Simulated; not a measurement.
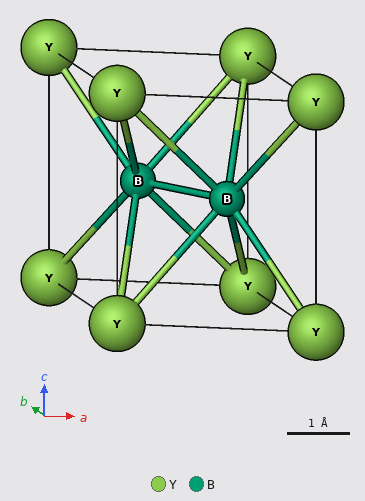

Phonons of solid YB2 at 0.98 times its rest volume, space group P6/mmm (No. 191), at the zone centre. A ball-and-stick model of the cell of the calculation, seen slightly off an axis.

Computed with DFT PBE, scalar-relativistic, plane waves, PAW.

Input
```yaml
crystal:
  lattice:
    - [3.2704027769, 0.0, 0.0]
    - [-1.6352013884, 2.8322518854, 0.0]
    - [0.0, 0.0, 3.8397101578]
  atoms:
    - { symbol: "Y", position: [0.0, 0.0, 0.0] }
    - { symbol: B, position: [0.3333333333, 0.6666666667, 0.5] }
    - { symbol: B, position: [0.6666666667, 0.3333333333, 0.5] }
basis:
  ecutwfc: 420
kpoints:
  mp_grid: { grid: [12, 12, 12] }
hamiltonian:
  xc: pbe
scf:
  occupations: { method: fermi_dirac, width: 0.15 }
output:
  eigenvalues: true
phonons:
  method: dfpt
  eigenvectors: true
  qmesh: [3, 3, 2]
  temperatures: { t_max: 1000, t_step: 100 }
  qpath:
    path:
      - [[0.0, 0.0, 0.0], [0.5, 0.0, 0.0], [0.33333333, 0.33333333, 0.0], [0.0, 0.0, 0.0], [0.0, 0.0, 0.5], [0.5, 0.0, 0.5], [0.33333333, 0.33333333, 0.5], [0.0, 0.0, 0.5]]
      - [[0.5, 0.0, 0.5], [0.5, 0.0, 0.0]]
      - [[0.33333333, 0.33333333, 0.5], [0.33333333, 0.33333333, 0.0]]
    npoints: 8
```

Run as
```bash
dft run input.yaml --threads 2 --pin off --max-ram 6144MiB --backend cpu --events-out ev --progress --plain --runs-dir out
```

The frequencies depend somewhat on the k-mesh and the smearing.

**Give the spectrum at this point.**

The calculation's cell holds 3 atoms, so there are 6 optical modes, in 4 levels. The optical modes span E₁u + A₂u + B₁g + E₂g. No level is unstable.

| level | symmetry | frequency (cm⁻¹) | activity |
| --- | --- | --- | --- |
| 1 | E₁u | 353 | infrared-active |
| 2 | A₂u | 375 | infrared-active |
| 3 | B₁g | 598 | silent |
| 4 | E₂g | 627 | Raman-active |

In this calculation the crystal has no gap, so free carriers would screen its infrared response.

The modes drawn as arrows (one member of each degenerate set):

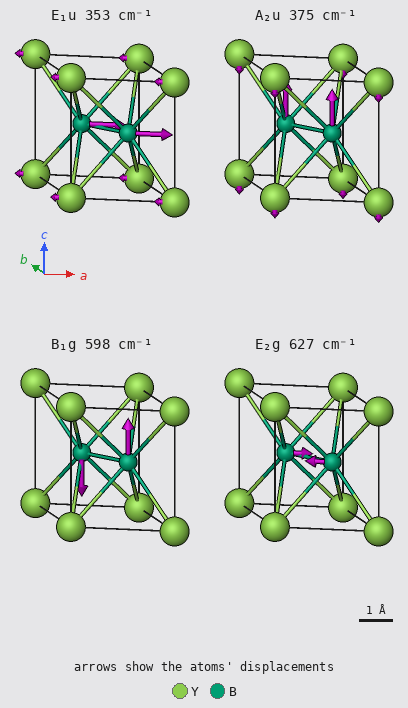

The PBE phonon run behind this needed 3.7 min on 2 threads of Intel Xeon Platinum 8259CL (Skylake/Cascade Lake), with a peak memory of 0.95 GiB. The host was shared with other jobs. The program was a development build.
